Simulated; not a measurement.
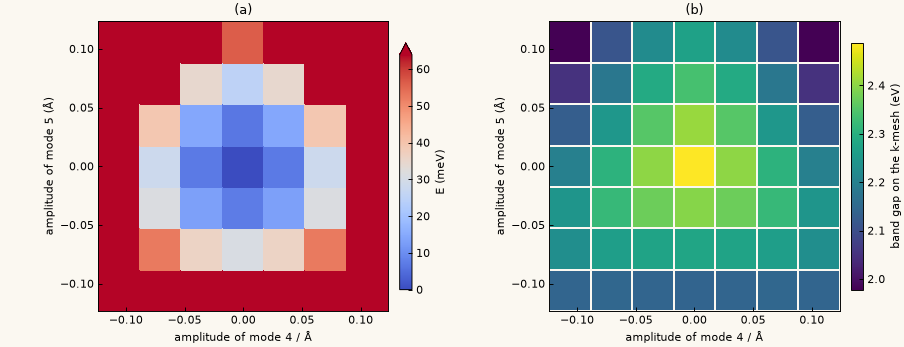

MgO₂ (R-3m, No. 166; 3 atoms in the cell). The energy is mapped over two normal modes frozen in (zone-centre modes of the 3-atom cell of this scan). First axis: amplitude of mode 4 (303 cm⁻¹), largest displacement. Second axis: amplitude of mode 5 (303 cm⁻¹), largest displacement. Nothing is relaxed (the cell and all other modes fixed). The grid has 7 × 7 points; 28 points were computed and 21 follow by symmetry. Points are written as (first, second). Energies are in meV per cell, from the lowest grid point. Theory: DFT PBEsol, scalar-relativistic, plane waves, PAW. Settings: cutoff 520 eV, k-mesh 12×12×12, gaussian smearing 0.05 eV, no spin polarisation.

Panel (a) is the energy; panel (b) is the computed band gap on the k-mesh, in eV.

The picture shows one coloured cell a grid point, one colour for all values above the top of the scale.

How does the band gap on the k-mesh vary over the map, and what is it at the lowest grid point?

It runs from 1.98 eV at (−0.106 Å, 0.106 Å) to 2.49 eV at (0.000 Å, 0.000 Å). At the lowest grid point, (0.000 Å, 0.000 Å), it is 2.49 eV.

PAW datasets: the set soft_1.

Cost: the run behind this (3 atoms in its input) took 25 min on one thread of Arm Neoverse N1. Command: `dft run input.yaml --threads 1 --pin off --max-ram 2048MiB --backend cpu --events-out ev --progress --plain --runs-dir out`. The host was shared with other jobs. The program was a development build.
